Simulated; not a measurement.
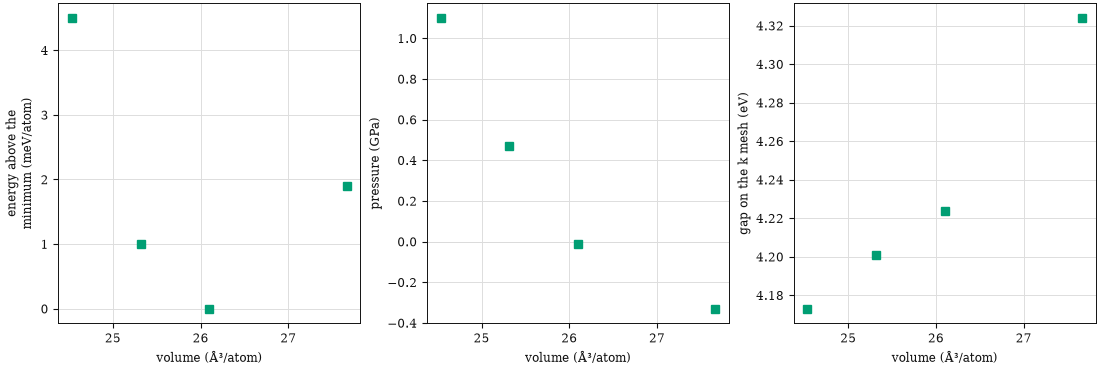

The figure shows the energy above the minimum, pressure and gap on the k mesh against volume for CdCl₂, space group R-3m (No. 166).

Cell as given: a = 6.462 Å, b = 6.462 Å, c = 6.462 Å, α = 34.77°, β = 34.77°, γ = 34.77°; 3 atoms.

How it was computed, with an electronic-structure code: third-order Birch-Murnaghan fit to density functional energies at scaled volumes of the given relaxed cell, shape and atoms relaxed at each volume (as far as symmetry leaves them free); energies count from the fitted minimum; plane waves with PAW datasets, Γ-centred k mesh. Level: r2SCAN, no spin polarisation.

| setting | value |
| --- | --- |
| wave cutoff | 500 eV |
| k mesh | 9×9×9 |
| occupations | Gaussian |
| smearing width | 0.02 eV |

The point at volume 26.883 Å³/atom is left out of the plot. What does the calculation give there?

```json
{"volume (Å³/atom)": "26.883", "energy above the minimum (meV/atom)": "0.6", "pressure (GPa)": "-0.24", "gap on the k mesh (eV)": "4.277"}
```

Caveats: odd k mesh can miss points on the zone edge; pressure derivative unusual.

Wall-clock times with 3 atoms in the input, where recorded: r2SCAN fixed-volume relaxation (4 runs), 39 to 66 s each; r2SCAN cell relaxation, 57 s. They ran on one thread of Intel Xeon Platinum 8559C (Emerald Rapids). The times give a sense of scale, and aren't a controlled comparison. The hosts were shared with other jobs. The program was a development build.
